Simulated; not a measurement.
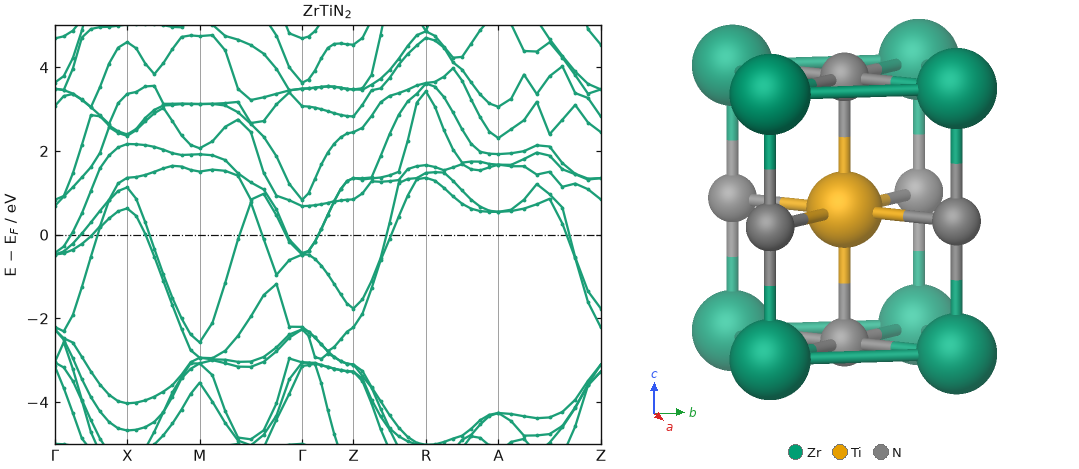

Band structure, beside the structure. Energies are counted from the Fermi level. The path runs straight from each named point to the next.

Input of the run:

```yaml
crystal:
  lattice:
    - [3.158743, 0.0, 0.0]
    - [0.0, 3.158743, 0.0]
    - [0.0, 0.0, 4.459663]
  atoms:
    - { symbol: Zr, position: [0.0, 0.0, 0.0] }
    - { symbol: Ti, position: [0.5, 0.5, 0.5] }
    - { symbol: "N", position: [0.5, 0.5, 0.0] }
    - { symbol: "N", position: [0.0, 0.0, 0.5] }
kpoints:
  mp_grid: { grid: [8, 8, 6] }
  band_path:
    path:
      - [0.0, 0.0, 0.0]
      - [0.0, 0.5, 0.0]
      - [0.5, 0.5, 0.0]
      - [0.0, 0.0, 0.0]
      - [0.0, 0.0, 0.5]
      - [0.0, 0.5, 0.5]
      - [0.5, 0.5, 0.5]
      - [0.0, 0.0, 0.5]
    npoints: 8
scf:
  occupations: { method: fermi_dirac, width: 0.05 }
hamiltonian:
  xc: pbesol
  pseudopotentials: { kind: all_electron, datasets: crystal }
output:
  forces: true
  stress: true
  eigenvalues: true
```

System: ZrTiN2, space group P4/mmm (No. 123), 4 atoms in the cell.

Level of theory: PBEsol, PAW data sets made for the crystal, no spin polarisation, no spin-orbit coupling, 8×8×6 k mesh, Fermi-Dirac smearing of 0.05 eV.

Question: Does this material conduct, going by its bands?

Answer: A metal: 4 bands cross the Fermi level along this path.

Question: On which lines of the path do bands cross the Fermi level?

Answer: Bands cross the Fermi level on Γ–X, X–M, M–Γ, Γ–Z, Z–R and A–Z, and not on R–A.

Question: Which levels at M lie nearest to the Fermi level?

Answer: At M the nearest levels lie 2.58 eV below and 1.51 eV above the Fermi level.

The k mesh is thin for a metal, so its Fermi level is uncertain. The cell is at −10 GPa in this functional. The cell comes from a database of computed structures, and whether it is the stable form of this composition wasn't checked. Bands are joined in order of energy, so crossings between the computed points show as kinks or gaps.

Time and hardware: the PBEsol band structure behind this (4 atoms in its input) took 17 s of wall time on 2 threads of Arm Neoverse V1, with a peak memory of 0.7 GiB. Command: `dft run input.yaml --threads 2 --pin off --max-ram 8192MiB --backend cpu --events-out ev --progress --plain --runs-dir out`. The host was shared with other jobs. The program was a development build.
